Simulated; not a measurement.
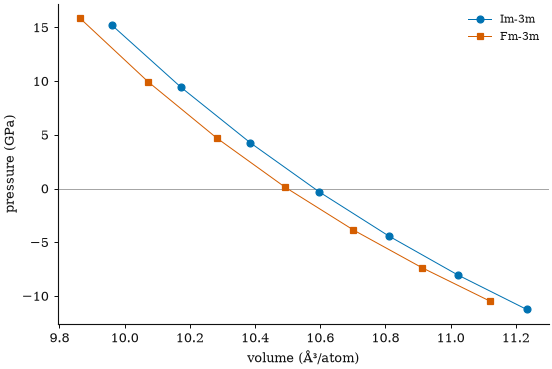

Pressure against volume, with one curve for each structure, for Ni.

The fitted equilibrium volumes, smallest first, are Fm-3m 10.499, Im-3m 10.582 Å³/atom. The fitted bulk moduli, smallest first, are Fm-3m 213.0, Im-3m 217.5 GPa. For Im-3m, the pressure falls from 15.19 GPa at volume 9.96 Å³/atom to −11.25 GPa at 11.23 Å³/atom, and changes sign near 10.58 Å³/atom. For Fm-3m, the pressure falls from 15.87 GPa at volume 9.86 Å³/atom to −10.49 GPa at 11.12 Å³/atom, and changes sign near 10.50 Å³/atom.

Calculation: plane-wave DFT, collinear spins; energies at scaled volumes of the given cell, shape and fractions fixed, counted from the fit's minimum, third-order Birch-Murnaghan fit. Level: r2SCAN, collinear spin.

k mesh 13×13×13; occupations Fermi–Dirac; smearing width 0.05 eV; potentials built-in PAW; wave cutoff 500 eV; density cutoff 2000 eV.

Note: state may lie high.

Run times: of two timed runs behind this (r2SCAN equation of state), the shorter took 45 s of wall time and the longer 2.5 min, on 1 to 2 threads of Intel Xeon at 2.3 GHz or Intel Xeon at 2.5 GHz (Skylake/Cascade Lake). The hosts were shared, and the program was a development build.
